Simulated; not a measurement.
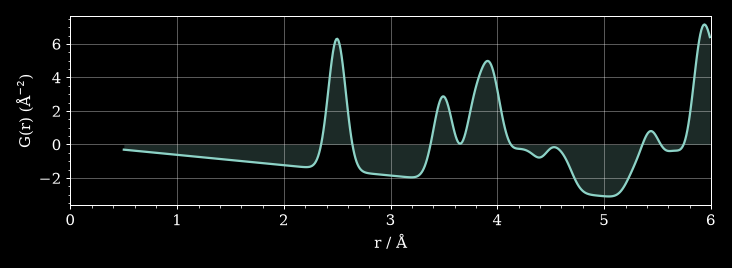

Computed X-ray G(r), with each pair weighted by the product of the atomic numbers (X-ray weights at Q = 0) and a uniform peak width σ = 0.08 Å. No termination ripples are included.

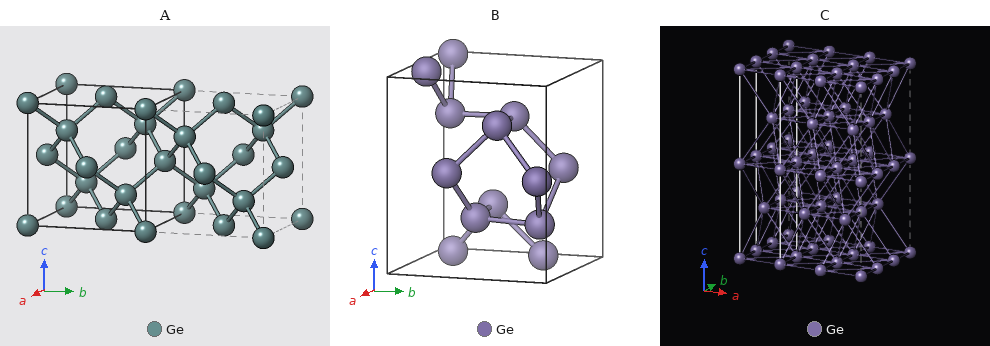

Candidate structures:

A. Ge, a = 5.894 Å, b = 5.894 Å, c = 5.894 Å, α = 90.00°, β = 90.00°, γ = 90.00°, Fd-3m

B. Ge, a = 5.905 Å, b = 5.905 Å, c = 6.995 Å, α = 90.00°, β = 90.00°, γ = 90.00°, P4_32_12

C. Ge, a = 3.022 Å, b = 3.022 Å, c = 9.877 Å, α = 90.00°, β = 90.00°, γ = 120.00°, P6_3/mmc

Origins: A, the geometry relaxed with DFT, BLYP, plane waves (420 eV) with PAW, scalar-relativistic; B, the geometry relaxed with the program, DFT, PBEsol, plane waves (420 eV) with PAW, scalar-relativistic; C, coordinates from a relaxation with DFT, PBE, plane waves (420 eV) with PAW, scalar-relativistic; the starting structure was generated, so it need not be a known form of this composition.

### Which candidate gives this PDF?

Candidate B, Ge, P4_32_12 (first clear peaks at 2.50 Å (Ge–Ge) and 3.49 Å (Ge–Ge)). The others: C would give first clear peaks at 3.02 Å (Ge–Ge) and 4.27 Å (Ge–Ge); A would give first clear peaks at 2.55 Å (Ge–Ge) and 4.17 Å (Ge–Ge).

Wall time of the runs: BLYP relaxation (2 atoms), 0.98 s on 4 threads (processor not recorded); PBEsol relaxation (12 atoms), 11 s on 4 threads of Intel Xeon Platinum 8375C (Ice Lake); PBE relaxation (4 atoms), 36 s on one thread (processor not recorded). The times give a sense of scale, and aren't a controlled comparison. Some hosts were shared with other jobs. The program was a development build.
